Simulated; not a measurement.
A periodic structure is given below.

```
Tb Te
1.0
     6.11000    0.00000    0.00000
     0.00000    6.11000    0.00000
     0.00000    0.00000    6.11000
Tb Te
4 4
Direct
  0.00000 0.00000 0.00000
  0.00000 0.50000 0.50000
  0.50000 0.00000 0.50000
  0.50000 0.50000 0.00000
  0.50000 0.00000 0.00000
  0.50000 0.50000 0.50000
  0.00000 0.00000 0.50000
  0.00000 0.50000 0.00000
```

Q: Work out the structure from the coordinates.

A: The material is TbTe. Space group: Fm-3m (No. 225). Lattice: face-centred cubic. Its structure type: rock salt (NaCl type). One cell contains 4 Tb, 4 Te, 8 atoms in all. Tb sits among six Te in an octahedral arrangement at 3.06 Å. Each Te atom is coordinated by six Tb in an octahedral arrangement at 3.06 Å. The bonds build a three-dimensional framework.

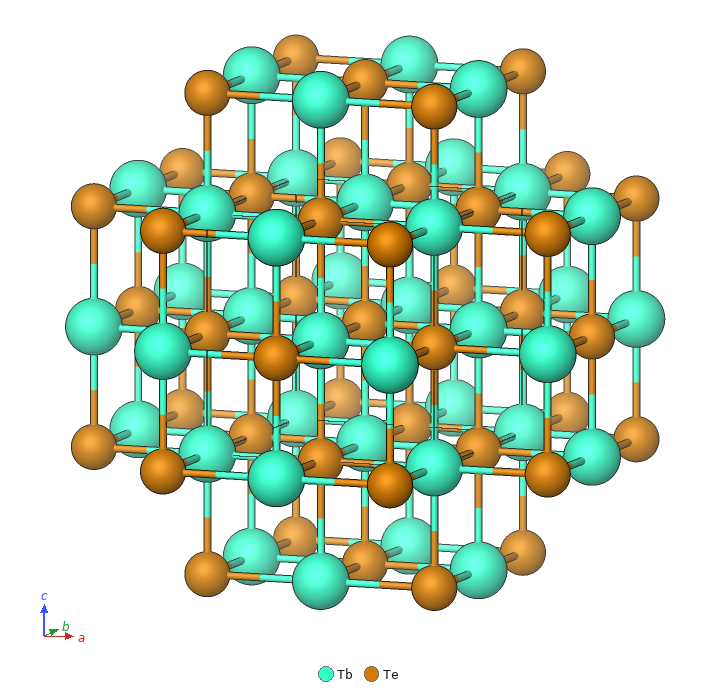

Crystal structure, ball-and-stick style, seen slightly off an axis. One conventional unit cell is framed, with atoms on its boundary repeated. Atoms just outside the outline that bond to atoms inside are added.

It derives from a structure as deposited in the Crystallography Open Database. Earlier steps of the study may have refined or changed the cell and positions. It went into a calculation with the program.

The run behind this (2 atoms in its input) took 12 s (wall time) on one thread of Intel Xeon Platinum 8488C (Sapphire Rapids), with a peak memory of 0.41 GiB. Command: `dft run input.yaml --threads 1 --pin off --max-ram 3072MiB --backend cpu --events-out ev --progress --plain --runs-dir out`. The host was shared, so the time is rough. The program was a development build.
